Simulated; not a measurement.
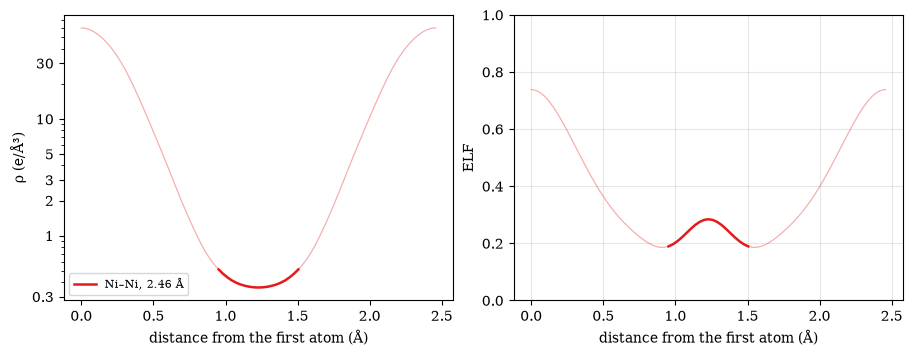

The picture shows: Ni. Valence electron density and ELF along straight lines between neighbouring atoms. Thin, pale parts lie inside the atomic spheres.

Space group Fm-3m; a cell that goes back to a database of computed crystals (as listed there, or changed since), not necessarily the ambient phase; computed pressure about 38 GPa in this cell; spin-polarised.

Method: Kohn-Sham DFT of a periodic cell, PBE, built-in PAW.

In a PAW calculation such maps are meaningful between the atoms, not at the nuclei.

```yaml
crystal:
  lattice:
    - [3.47515, 0.00000, 0.00000]
    - [0.00000, 3.47515, 0.00000]
    - [0.00000, 0.00000, 3.47515]
  atoms:
    - { symbol: Ni, position: [0.00000, 0.00000, 0.00000] }
    - { symbol: Ni, position: [0.50000, 0.50000, 0.00000] }
    - { symbol: Ni, position: [0.50000, 0.00000, 0.50000] }
    - { symbol: Ni, position: [0.00000, 0.50000, 0.50000] }
```

Question: What can be read from the curves?

Answer: Ni–Ni (2.46 Å): the density is about 0.36 e/Å³ at the midpoint; the ELF is about 0.30 at the midpoint; no shared electron pair shows on this line.

Timing: the PBE single point behind this took 0.57 s of wall time on 2 threads of Intel Xeon 6975P-C (Granite Rapids), with a peak memory of 0.29 GiB. The command was `dft run input.yaml --threads 2 --pin off --max-ram 5632MiB --backend cpu --events-out ev --progress --plain --runs-dir out`. The host was shared, and the program was a development build.
